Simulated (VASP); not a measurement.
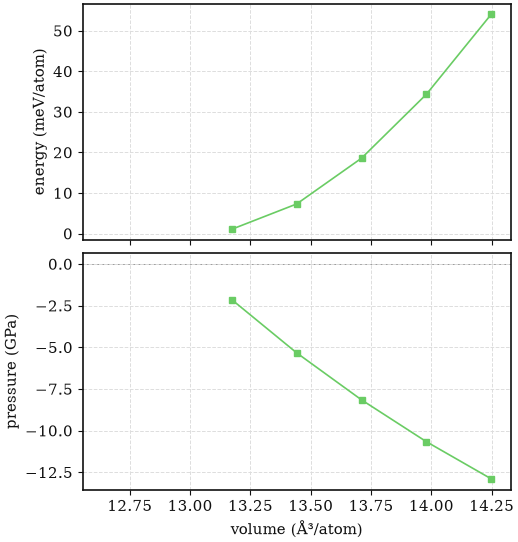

The picture above shows the energy and pressure against volume for FeS₂, space group Pnnm (No. 58).

Cell as given: a = 4.440 Å, b = 5.390 Å, c = 3.370 Å, α = 90.00°, β = 90.00°, γ = 90.00°; 6 atoms.

Calculation (VASP 6.6.1): plane-wave DFT, collinear spins; energies at scaled volumes of the given cell, shape and fractions fixed, counted from the fit's minimum, third-order Birch-Murnaghan fit. Level: PBEsol, collinear spin.

- k mesh: 6×5×8
- occupations: Fermi–Dirac
- smearing width: 0.05 eV
- potentials: VASP PAW PBE potentials, recommended
- wave cutoff: 520 eV

The points at volume 12.64 Å³/atom and 12.90 Å³/atom are left out of the plot. What values does the calculation give there?

```
volume (Å³/atom)  energy (meV/atom)  pressure (GPa)
           12.64               6.33            5.46
           12.90               0.50            1.43
```

Note: the atomic fractions, and in a volume scan the shape, are frozen while scaling, which makes layered, chain and framework solids too stiff.

Wall time of the runs with 6 atoms in the input: PBEsol single point, 4.9 min; PBEsol equation of state (7 runs), 4.6 to 34 min each. They ran on 2 MPI ranks of Intel Xeon Platinum 8375C (Ice Lake). Launch command: `mpirun -np 2 vasp_std > vasp.out`. This isn't a like-for-like benchmark. The hosts were shared with other jobs.
